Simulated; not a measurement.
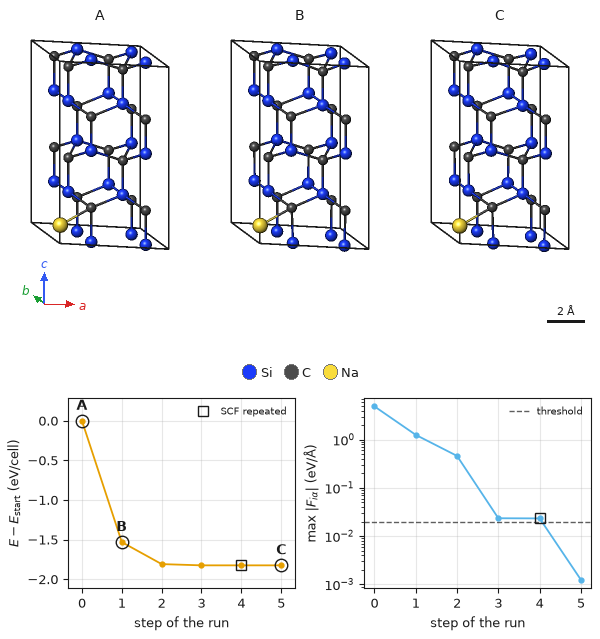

Frames of a relaxation of a defect cell of composition NaSi16C16 (cell charge +1), marked on the history of the run. Style: ball-and-stick. Shown: the cell of the calculation, slightly off an axis.

Case: Na interstitial, charge +1, atoms relaxed.

Theory: DFT PBE, scalar-relativistic, plane waves, PAW.

Input
```yaml
crystal:
  lattice:
    - [6.1838730322, 0.0, 0.0]
    - [-3.0919365161, 5.3553911397, 0.0]
    - [0.0, 0.0, 10.1485845858]
  atoms:
    - { symbol: Si, position: [0.1666666667, 0.3333333333, 0.2497908536] }
    - { symbol: Si, position: [0.1666666667, 0.3333333333, 0.7497908536] }
    - { symbol: Si, position: [0.1666666667, 0.8333333333, 0.2497908536] }
    - { symbol: Si, position: [0.1666666667, 0.8333333333, 0.7497908536] }
    - { symbol: Si, position: [0.6666666667, 0.3333333333, 0.2497908536] }
    - { symbol: Si, position: [0.6666666667, 0.3333333333, 0.7497908536] }
    - { symbol: Si, position: [0.6666666667, 0.8333333333, 0.2497908536] }
    - { symbol: Si, position: [0.6666666667, 0.8333333333, 0.7497908536] }
    - { symbol: Si, position: [0.3333333333, 0.1666666667, 0.4997908536] }
    - { symbol: Si, position: [0.3333333333, 0.1666666667, 0.9997908536] }
    - { symbol: Si, position: [0.3333333333, 0.6666666667, 0.4997908536] }
    - { symbol: Si, position: [0.3333333333, 0.6666666667, 0.9997908536] }
    - { symbol: Si, position: [0.8333333333, 0.1666666667, 0.4997908536] }
    - { symbol: Si, position: [0.8333333333, 0.1666666667, 0.9997908536] }
    - { symbol: Si, position: [0.8333333333, 0.6666666667, 0.4997908536] }
    - { symbol: Si, position: [0.8333333333, 0.6666666667, 0.9997908536] }
    - { symbol: C, position: [0.1666666667, 0.3333333333, 0.4377091464] }
    - { symbol: C, position: [0.1666666667, 0.3333333333, 0.9377091464] }
    - { symbol: C, position: [0.1666666667, 0.8333333333, 0.4377091464] }
    - { symbol: C, position: [0.1666666667, 0.8333333333, 0.9377091464] }
    - { symbol: C, position: [0.6666666667, 0.3333333333, 0.4377091464] }
    - { symbol: C, position: [0.6666666667, 0.3333333333, 0.9377091464] }
    - { symbol: C, position: [0.6666666667, 0.8333333333, 0.4377091464] }
    - { symbol: C, position: [0.6666666667, 0.8333333333, 0.9377091464] }
    - { symbol: C, position: [0.3333333333, 0.1666666667, 0.1877091464] }
    - { symbol: C, position: [0.3333333333, 0.1666666667, 0.6877091464] }
    - { symbol: C, position: [0.3333333333, 0.6666666667, 0.1877091464] }
    - { symbol: C, position: [0.3333333333, 0.6666666667, 0.6877091464] }
    - { symbol: C, position: [0.8333333333, 0.1666666667, 0.1877091464] }
    - { symbol: C, position: [0.8333333333, 0.1666666667, 0.6877091464] }
    - { symbol: C, position: [0.8333333333, 0.6666666667, 0.1877091464] }
    - { symbol: C, position: [0.8333333333, 0.6666666667, 0.6877091464] }
    - { symbol: Na, position: [0.0098893393, 0.0153964418, 0.0991933069] }
total_charge: 1
basis:
  ecutwfc: 420
  xc_grid: 2
kpoints:
  mp_grid: { grid: [2, 2, 2], shift: [0.0, 0.0, 0.0] }
hamiltonian:
  xc: pbe
scf:
  occupations: { method: gaussian, width: 0.02 }
output:
  forces: true
  stress: false
  eigenvalues: true
  write_density: true
  write_potential: true
  elf: true
  volumetric_format: npy
relax:
  adjacent_minimum: "off"
  f_tol: 0.02
  max_steps: 60
```

Launched with:
```bash
dft run input.yaml --threads 4 --pin off --max-ram 8192MiB --backend cpu --events-out ev --progress --plain --runs-dir out
```

**What happens along the run?**

The largest moves, 0.15 Å, are those of Si10 and Si14. Si10 goes roughly along [2 1 −1]. By element the largest moves are Si 0.15 Å, C 0.13 Å, Na 0.09 Å. The cell doesn't change. Near-neighbour distances that change, for instance: Si10–Na33 2.006 → 2.179 Å, Si1–Na33 2.288 → 2.453 Å, Si14–Na33 2.026 → 2.179 Å, C25–Na33 1.952 → 2.073 Å. Bond angles that change, for instance: Si10–C18–Si14 109.5° → 117.8°, C22–Si10–C25 109.4° → 113.7°, C18–Si10–C25 109.4° → 105.3°. After 4 accepted moves (5 points after the start) the energy has fallen by 1.823 eV per cell of the calculation. Largest force component: 4.9 eV/Å at the start, 0.0012 eV/Å at the end. 1 step only repeated the SCF at the same geometry. The run took 33 s on 4 threads of Arm Neoverse V1, on a shared host, peak memory 1.2 GiB. From step 0 to 1: Si and C atoms move most (0.11 Å), energy −1.530 eV per cell of the calculation. From step 1 to 5: Si and Na atoms move most (0.05 Å), energy −0.293 eV per cell of the calculation.

Limits of the set-up: the periodic images lie only 6.2 Å apart, so the values are limited by the cell's size; the cell is charged, on a uniform background, and energies carry no finite-size correction.
